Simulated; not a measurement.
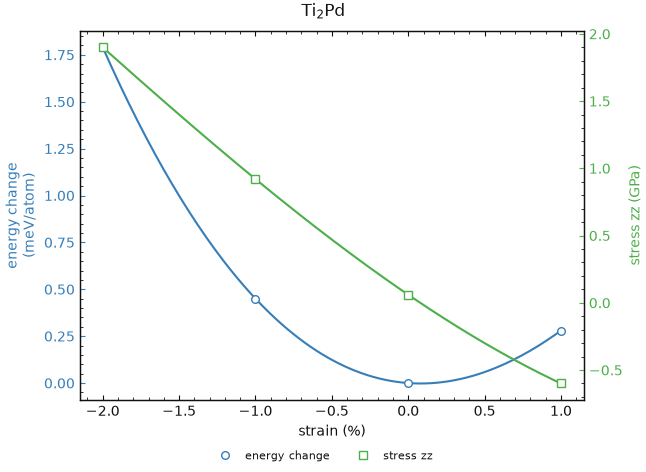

The picture above shows the energy change and stress zz against strain for Ti₂Pd, space group I4/mmm (No. 139).

Cell as given: a = 3.122 Å, b = 3.122 Å, c = 9.971 Å, α = 90.00°, β = 90.00°, γ = 90.00°; 6 atoms.

Computed with an electronic-structure code: energy, stress and cell of a relaxed crystal along a series of strains, atoms and what the cell freedom names relaxed within the symmetry; stress is positive in compression; plane waves with PAW datasets, Γ-centred k mesh; energies extrapolated to zero smearing. Level: PBE, no spin polarisation.

```tsv
setting	value
wave cutoff	420 eV
k mesh	12×12×4
occupations	Gaussian
smearing width	0.1 eV
strain kind	uniaxial along c
cell freedom	lengths a and b free, angles held
```

Where does the curve of the energy change have its lowest point?

Answer. The lowest computed point is at strain 0 % (0.00 meV/atom).

What does the stress zz do across the range?

Answer. It falls from 1.90 GPa at strain −2 % to −0.60 GPa at 1 %, and changes sign near 0 %.

Wall-clock times with 6 atoms in the input: PBE single point, 18 s; PBE cell relaxation (3 runs), 3.4 to 4.2 min each. They ran on one thread (processor not recorded). This isn't a like-for-like benchmark. The program was a development build.
